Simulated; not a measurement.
The calculation's input:

```
crystal:
  lattice:
    - [2.8274428271, 0.0, 0.0]
    - [0.0, 2.8274428271, 0.0]
    - [0.0, 0.0, 3.8341477406]
  atoms:
    - { symbol: Nb, position: [0.0, 0.0, 0.0] }
    - { symbol: Rh, position: [0.5, 0.5, 0.5] }
basis:
  ecutwfc: 420
kpoints:
  mp_grid: { grid: [14, 14, 12] }
hamiltonian:
  xc: pbesol
scf:
  occupations: { method: fermi_dirac, width: 0.15 }
output:
  forces: true
  stress: true
  eigenvalues: true
  write_density: true
  write_potential: true
  elf: true
  volumetric_format: npy
relax:
  adjacent_minimum: "off"
  f_tol: 0.001
  max_steps: 60
  cell: { stress_tol: 0.01 }
```

Run with:

```sh
dft run input.yaml --threads 1 --pin off --max-ram 2560MiB --backend cpu --events-out ev --progress --plain --runs-dir out
```

Below, planes, directions and counts refer to the conventional cell (a = 2.83 Å, b = 2.83 Å, c = 3.83 Å, α = 90.00°, β = 90.00°, γ = 90.00°).

The fields are those of the run's last geometry, not of the input's.

Space group P4/mmm; computed without spin polarisation.

Method: DFT PBEsol, scalar-relativistic, plane waves, PAW.

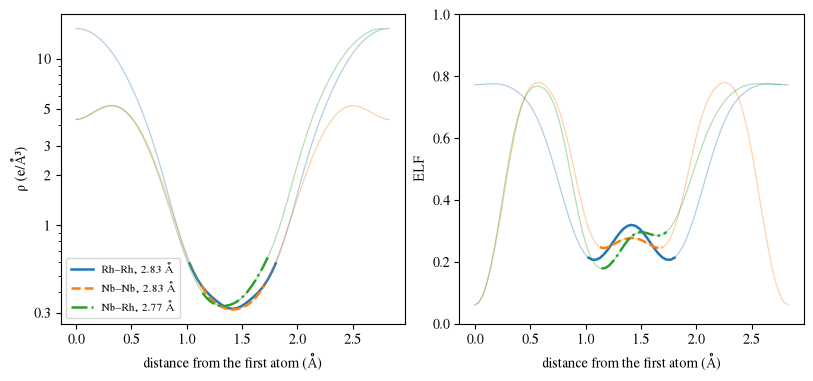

NbRh. Valence charge density (pseudo) and ELF along straight lines between neighbouring atoms. Thin, pale parts lie inside the atomic spheres.

In a PAW calculation such maps are meaningful between the atoms, not at the nuclei.

What can be read from the curves?

Answer. Rh–Rh (2.83 Å): ρ is about 0.32 e/Å³ halfway; the ELF is about 0.30 at the midpoint.
Nb–Nb (2.83 Å): ρ at the midpoint is about 0.31 e/Å³; the ELF is about 0.30 at the midpoint: no shared electron pair shows on this line.
Nb–Rh (2.77 Å): ρ is about 0.33 e/Å³ halfway; the ELF is about 0.25 at the midpoint (no shared electron pair shows on this line).

A run of the PBEsol cell relaxation behind this (2 atoms in its input) took 88 s (wall time) on one thread of Intel Xeon at 2.5 GHz (Skylake/Cascade Lake), with a peak memory of 0.47 GiB. The host was shared with other jobs. The program was a development build.
